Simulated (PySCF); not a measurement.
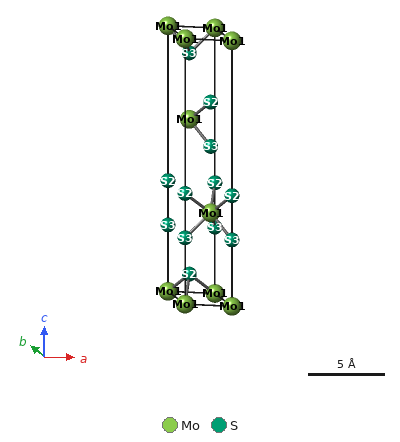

**Figure 1.** The structure (ball-and-stick view of the cell 3 times as large as that of the calculation, set on its symmetry axes, seen slightly off an axis; atoms are numbered from 1 in the order of the input). Near neighbours in the crystal (not all of them lie inside the picture): Mo has 6 S at 2.39 Å; S has 3 Mo at 2.39 Å.

# Tune calculation of MoS2

- system: MoS2 (R3m, 3 atoms in the cell)
- method: Kohn-Sham DFT of a periodic cell in Gaussian orbitals, PBEsol, DZVP-MOLOPT-SR/GTH-PBE (PySCF 2.14.0)

The structure derives from an entry of the Crystallography Open Database. The run did not end well. It belongs to a series of runs on one base structure; here: initial guess = atom.

## Output
```
Discarded 0 diffused primitive functions, 0 contracted functions
time reversal: True
k-points in IBZ                         weights
  0:  0.000000,  0.000000,  0.000000    1/27
  1:  0.666667, -0.000000, -0.000000    6/27
  2:  0.666667,  0.333333, -0.000000    6/27
  3:  0.666667,  0.666667, -0.000000    6/27
  4:  0.666667,  0.666667,  0.333333    6/27
  5:  0.666667,  0.666667,  0.666667    2/27

******** <class 'pyscf.pbc.scf.smearing.SmearingKsymAdaptedKRKS'> ********
method = SmearingKsymAdaptedKRKS
initial guess = atom
damping factor = 0
level_shift factor = 0
DIIS = <class 'pyscf.scf.diis.CDIIS'>
diis_start_cycle = 1
diis_space = 8
diis_damp = 0
SCF conv_tol = 1e-07
SCF conv_tol_grad = None
SCF max_cycles = 100
direct_scf = True
direct_scf_tol = 1e-13

******** PBC SCF flags ********
N kpts (BZ) = 27
N kpts (IBZ) = 6
Exchange divergence treatment (exxdiv) = ewald
    madelung (= occupied orbital energy shift) = 0.10383036205718044
    Total energy shift due to Ewald probe charge = -1/2 * Nelec*madelung = -1.34979470674
DF object = <pyscf.pbc.df.fft.FFTDF object>
XC functionals = pbesol
small_rho_cutoff = 0
Uniform grid, mesh = [45 45 45]
Set gradient conv threshold to 0.000316228
Spherically averaged atomic HF for {'Mo', 'S'}

******** <class 'pyscf.scf.atom_hf_pp.AtomSCFPP'> ********
method = AtomSCFPP
initial guess = minao
damping factor = 0
level_shift factor = 0
DIIS = <class 'pyscf.scf.diis.CDIIS'>
diis_start_cycle = 1
diis_space = 8
diis_damp = 0
SCF conv_tol = 1e-09
SCF conv_tol_grad = None
SCF max_cycles = 50
direct_scf = True
direct_scf_tol = 1e-13
atom = Mo
Set gradient conv threshold to 3.16228e-05
Initial guess from minao.
tot grids = 22440
UserWarning: Function mol.dumps drops attribute lattice_symmetry because it is not JSON-serializable
init E= -66.5147803091043
cycle= 1 E= -66.3001699555045  delta_E= 0.215  |g|=    0  |ddm|= 1.79
cycle= 2 E= -66.4921937459783  delta_E= -0.192  |g|=    0  |ddm|= 1.83
cycle= 3 E= -66.7337856960037  delta_E= -0.242  |g|=    0  |ddm|= 0.895
cycle= 4 E= -66.7339353206941  delta_E= -0.00015  |g|=    0  |ddm|= 0.0181
cycle= 5 E= -66.7339368377444  delta_E= -1.52e-06  |g|=    0  |ddm|= 0.00222
cycle= 6 E= -66.7339368489157  delta_E= -1.12e-08  |g|=    0  |ddm|= 0.000152
cycle= 7 E= -66.7339368490404  delta_E= -1.25e-10  |g|=    0  |ddm|= 1.84e-05
Extra cycle  E= -66.7339368490403  delta_E= 2.84e-14  |g|=    0  |ddm|= 9.36e-07
Atomic HF for atom  Mo  converged. SCF energy = -66.7339368490403

******** <class 'pyscf.scf.atom_hf_pp.AtomSCFPP'> ********
method = AtomSCFPP
initial guess = minao
damping factor = 0
level_shift factor = 0
DIIS = <class 'pyscf.scf.diis.CDIIS'>
diis_start_cycle = 1
diis_space = 8
diis_damp = 0
SCF conv_tol = 1e-09
SCF conv_tol_grad = None
SCF max_cycles = 50
direct_scf = True
direct_scf_tol = 1e-13
atom = S
Set gradient conv threshold to 3.16228e-05
Initial guess from minao.
tot grids = 18880
init E= -9.41989019977154
cycle= 1 E= -9.62585762257904  delta_E= -0.206  |g|=    0  |ddm|= 1.17
cycle= 2 E= -9.62966481204577  delta_E= -0.00381  |g|=    0  |ddm|= 0.152
cycle= 3 E= -9.62975126168079  delta_E= -8.64e-05  |g|=    0  |ddm|= 0.0186
cycle= 4 E= -9.62975171955084  delta_E= -4.58e-07  |g|=    0  |ddm|= 0.00123
cycle= 5 E= -9.62975171956489  delta_E= -1.41e-11  |g|=    0  |ddm|= 4.83e-06
Extra cycle  E= -9.62975171956729  delta_E= -2.4e-12  |g|=    0  |ddm|= 3.42e-06
Atomic HF for atom  S  converged. SCF energy = -9.62975171956729

nelec by numeric integration = 26.002989606957392
init E= -89.0423202648653
    sigma = 0.00183747  Optimized mu = 0.462053667129  entropy = 2.07710639238e-06
nelec by numeric integration = 26.000000000021156
    Total E(T) = -88.4098466635072  Free energy = -88.4098466673238  E0 = -88.4098466654155
cycle= 1 E= -88.4098466635072  delta_E= 0.632  |g|= 2.07  |ddm|= 8.94
    sigma = 0.00183747  Optimized mu = 0.351514425903  entropy = 0.574191733338
nelec by numeric integration = 26.00000000020091
    Total E(T) = -82.732613401466  Free energy = -82.7336684615503  E0 = -82.7331409315082
cycle= 2 E= -82.732613401466  delta_E= 5.68  |g|= 11.2  |ddm|= 12.7
    sigma = 0.00183747  Optimized mu = 0.43635108499  entropy = 6.56395005265e-06
```

This output came from the following input.

## Input
```python
import json
import numpy as np
from pyscf.pbc import gto, scf, dft, df

cell = gto.Cell()
cell.basis = {'Mo': 'DZVP-MOLOPT-SR-GTH-q14', 'S': 'DZVP-MOLOPT-SR-GTH-q6'}
cell.pseudo = {'Mo': 'GTH-PBE-q14', 'S': 'GTH-PBE-q6'}
cell.fromfile('POSCAR', format='poscar')
cell.ke_cutoff = 60  # hartree
cell.exp_to_discard = 0.02
cell.precision = 1e-08
cell.space_group_symmetry = True
cell.symmorphic = False
cell.max_memory = 26880  # MB
cell.verbose = 4
cell.build()

res = {}
kpts = cell.make_kpts([3, 3, 3], space_group_symmetry=True, time_reversal_symmetry=True)
cell.space_group_symmetry = False  # the mesh holds the operations; no search on the supercells of the integral code
mf = dft.KRKS(cell, kpts, xc='pbesol')
mf = mf.multigrid_numint()
mf = mf.smearing(sigma=0.00183747, method='fermi')  # hartree
mf.conv_tol = 1e-07
mf.max_cycle = 100
mf.init_guess = 'atom'

mf.kernel()
res.update(converged=bool(mf.converged), e_tot=mf.e_tot, nelec=cell.nelectron, nao=cell.nao, mesh=list(map(int, cell.mesh)), a=cell.lattice_vectors().tolist(), coords=cell.atom_coords().tolist(),
           mo_energy=[np.real(x).tolist() for x in mf.mo_energy], mo_occ=[np.real(x).tolist() for x in mf.mo_occ])
res.update(e_free=mf.e_free, e_zero=mf.e_zero)
res.update(kpts=kpts.kpts_scaled_ibz.tolist(), weights=kpts.weights_ibz.tolist())
res['parts'] = {k: float(np.real(v)) for k, v in mf.scf_summary.items() if np.isscalar(v)}
json.dump(res, open('results.json', 'w'))
if not mf.converged:
    raise SystemExit('SCF not converged')

print('levels (eV)')
for i, kp in enumerate(res['kpts'][:40]):
    print('k %7.4f %7.4f %7.4f  ' % tuple(kp), ' '.join('%.3f' % (x * 27.211386) for x in res['mo_energy'][i][:18]))

mf = mf.to_khf()  # unfold to the whole mesh
kpts = mf.kpts
# Mulliken populations
dm, s = np.asarray(mf.make_rdm1()), np.asarray(mf.get_ovlp())
sites = cell.aoslice_by_atom()[:, 2:]
tot = np.einsum('kij,kji->i', dm, s).real / len(kpts)
res['mulliken'] = [cell.atom_charge(i) - tot[a0:a1].sum() for i, (a0, a1) in enumerate(sites)]
print('Mulliken charges', np.round(res['mulliken'], 5))
res['meta_lowdin'] = mf.mulliken_meta()[1].tolist()
res['done'] = True
json.dump(res, open('results.json', 'w'))
```

## File POSCAR
```
MoS2
1.0
    1.5800000000      0.9122134253      6.1500000000
   -1.5800000000      0.9122134253      6.1500000000
    0.0000000000     -1.8244268506      6.1500000000
Mo S
1 2
Direct
    0.0000000000      0.0000000000      0.0000000000
    0.4170000000      0.4170000000      0.4170000000
    0.2500000000      0.2500000000      0.2500000000
```

Command:
```bash
OMP_NUM_THREADS=2 python -u run.py > log
```

## What the run reported

```csv
quantity,value
outcome,stopped at the time limit
space group (tolerance 0.01 Å),R3m (160)
hardware,"2 threads of Arm Neoverse N1, 90 GiB of memory available, host not shared"
wall time,15 min (CPU time 30 min)
peak memory,1.4 GiB
```

The run was cut off by its time limit, so the output is incomplete. Points of doubt noted for this run: density mesh low for hard elements.
